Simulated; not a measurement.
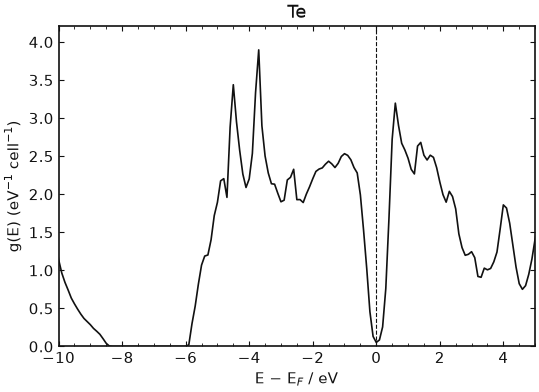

Density of states. Energies are counted from the Fermi level.

System: Te, space group C2/m, 3 atoms in the primitive cell; a = 4.38 Å, b = 4.38 Å, c = 5.98 Å, α = 90.79°, β = 90.79°, γ = 58.70°.

Computed with an electronic-structure code: PBEsol, built-in PAW, no spin polarisation, no spin-orbit coupling, 6×6×4 k mesh in the self-consistent step, 420 eV cutoff, Fermi-Dirac smearing of 0.05 eV.

### Metal or insulator, and how many states lie at the Fermi level?

It is a metal. The density of states is about 0.084 per eV and cell at the Fermi level (mean within 0.1 eV) and changes fast nearby: within 0.3 eV it runs from 0.053 to 1 per eV and cell.

The density of states comes from the program's own step for it, whose mesh and broadening can differ from those of the self-consistent step. Spin-orbit coupling is left out, which matters for Te. The PAW data sets were made with another functional. The k mesh is thin for a metal, so its Fermi level is uncertain. This isn't the form of Te at room conditions, which is trigonal, of chains. The k mesh is thin for a density of states, so fine features aren't converged.

Cost: the run behind this (3 atoms in its input) took 12 s (wall time) on 2 threads of Arm Neoverse V1, with a peak memory of 0.49 GiB. The command was `dft run input.yaml --threads 2 --pin off --max-ram 5632MiB --backend cpu --events-out ev --progress --plain --runs-dir out`. The host was shared, and the program was a development build.
